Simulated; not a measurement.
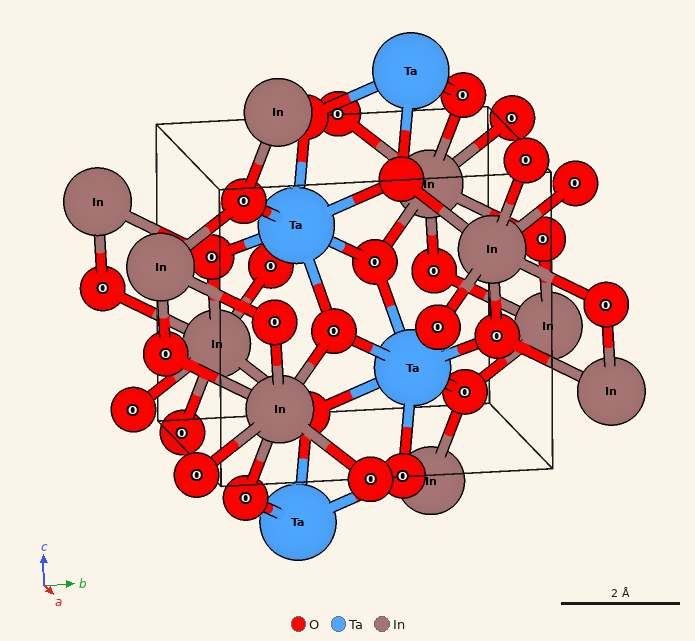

This ball-and-stick model is shown slightly off an axis. The outline marks the simulation cell. Neighbours across the faces are drawn wherever a bond reaches them.

```yaml
crystal:
  lattice:
    - [4.84903, 0.00000, 0.00000]
    - [0.00000, 5.79759, 0.00000]
    - [-0.12876, 0.00000, 5.17560]
  atoms:
    - { symbol: O, position: [0.23977, 0.11908, 0.59863] }
    - { symbol: O, position: [0.76023, 0.11908, 0.90137] }
    - { symbol: O, position: [0.76023, 0.88092, 0.40137] }
    - { symbol: O, position: [0.23977, 0.88092, 0.09863] }
    - { symbol: O, position: [0.28482, 0.39701, 0.06319] }
    - { symbol: O, position: [0.71518, 0.39701, 0.43681] }
    - { symbol: O, position: [0.71518, 0.60299, 0.93681] }
    - { symbol: O, position: [0.28482, 0.60299, 0.56319] }
    - { symbol: Ta, position: [0.50000, 0.67397, 0.25000] }
    - { symbol: Ta, position: [0.50000, 0.32603, 0.75000] }
    - { symbol: In, position: [0.00000, 0.17845, 0.25000] }
    - { symbol: In, position: [0.00000, 0.82155, 0.75000] }
```

Setup: DFT, PAW plane waves, PBE; an energy cutoff of 420 eV, Brillouin-zone sampling on a 5×5×5 mesh, Fermi-Dirac smearing of 0.1 eV, no spin polarisation.

### How are the electrons shared out in a Bader analysis?

Ta +2.91 e; In +1.96 e; O -1.24 to -1.19 e.

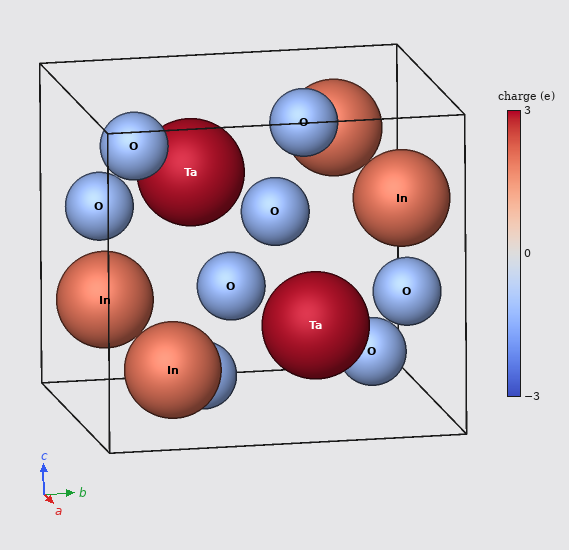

The atoms coloured by those charges.

Provenance: a measured structure from the Crystallography Open Database, scaled to 101.2 % of the listed volume; not relaxed. The program was used for an electronic-structure calculation on it.

At this level of theory the cell isn't at rest (compressed, at 5 GPa), so its distances can differ from those at equilibrium, the more so the softer the solid.

Time and hardware: the run behind this (12 atoms in its input) needed 2.5 min on one thread (processor not recorded). The program was a development build.
